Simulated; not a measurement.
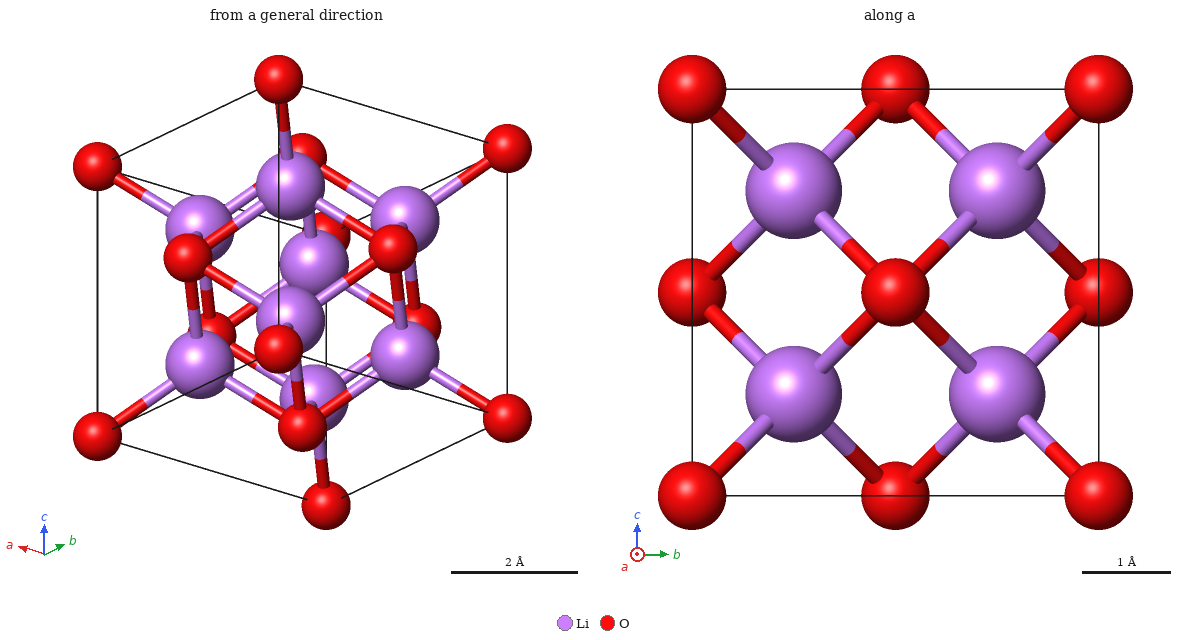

This ball-and-stick model is shown from a general direction and along the a axis. The frame is the conventional unit cell; atoms at its boundary are shown with their periodic copies.

Question: Which compound is drawn?

Answer: Li$_{2}$O. The cell holds 8 Li, 4 O, counting shared atoms by their share.

Question: To which lattice type does it belong?

Answer: Face-centred cubic.

Question: Give the space group.

Answer: Fm-3m (No. 225), with Li on 8c and O on 4a.

Question: What is the name of this structure type?

Answer: Antifluorite.

Question: What is Li bonded to?

Answer: Four O in a tetrahedral arrangement at about 2.0 Å.

Question: Is the bonded network molecular, chain-like, layered or three-dimensional?

Answer: The bonds build a three-dimensional framework.

Its origin is a structure listed in the Materials Project. Earlier steps of the study may have refined or changed the cell and positions. It went into a calculation with the program.

The PBE single point behind this (3 atoms in its input) took 0.5 s of wall time on one thread of Intel Xeon 6975P-C (Granite Rapids), with a peak memory of 0.28 GiB. The host was shared, and the program was a development build.
